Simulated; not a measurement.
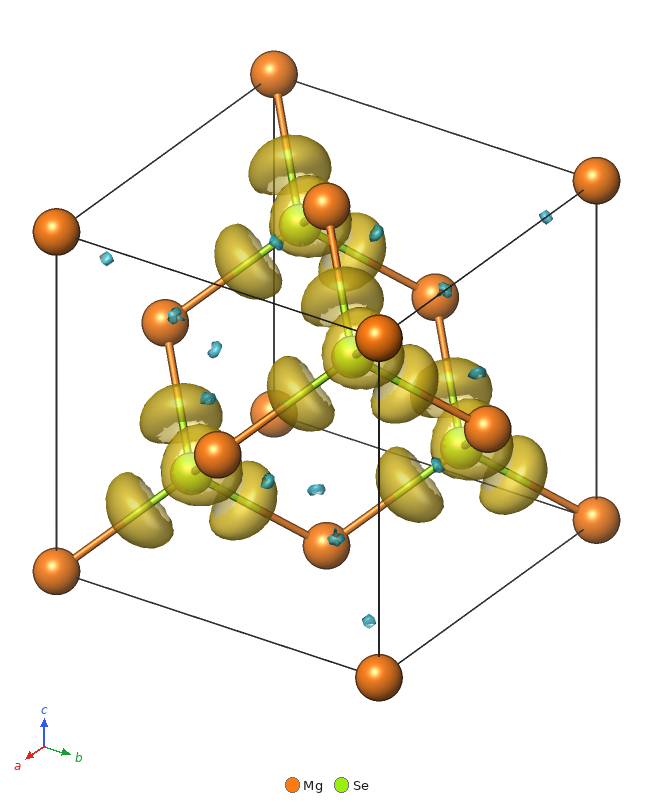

Figure 1: MgSe. Deformation density (self-consistent density less superposed neutral spherical atoms): yellow surfaces at +0.05 and cyan ones at −0.05 e/Å³, in the conventional cell seen at an oblique angle (the regions close to the nuclei are left out). Cores are masked to 0.9 Å (Mg) and 0.8 Å (Se).

Space group F-43m. The cell comes from a database of computed structures, not from a measurement.

Method: DFT PBE, scalar-relativistic, plane waves, PAW.

In a PAW calculation such maps are meaningful between the atoms, not at the nuclei.

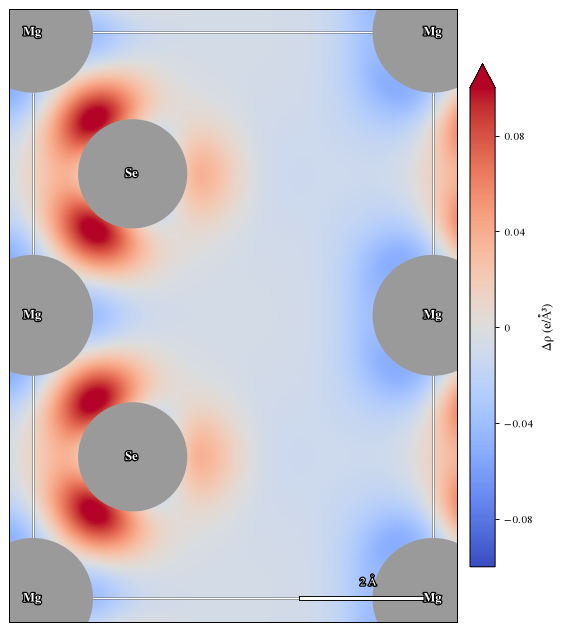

The same field as a map on the (011) plane of the conventional cell, with grey discs over the atomic cores.

Read the map: where is density gained and where lost?

Answer. Mg–Se (2.57 Å): Δρ is +0.08 e/Å³ at the midpoint.
- Over the whole cell, outside the masked cores, the largest gain, 0.11 e/Å³, lies 1.0 Å from a selenium nucleus and 1.6 Å from a magnesium one, and the largest loss, 0.05 e/Å³, lies 1.0 Å from a magnesium nucleus.
- The rearranged charge, half the integral of |Δρ|, is about 0.24 e an atom.
- Bader charges: Mg +1.60 and Se −1.60 e.

Timing: the run behind this (2 atoms in its input) took 14 s of wall time on one thread of Arm Neoverse V2, with a peak memory of 0.31 GiB. The command was `dft run input.yaml --threads 1 --pin off --max-ram 2560MiB --backend cpu --events-out ev --progress --plain --runs-dir out`. The host was shared with other jobs. The program was a development build.
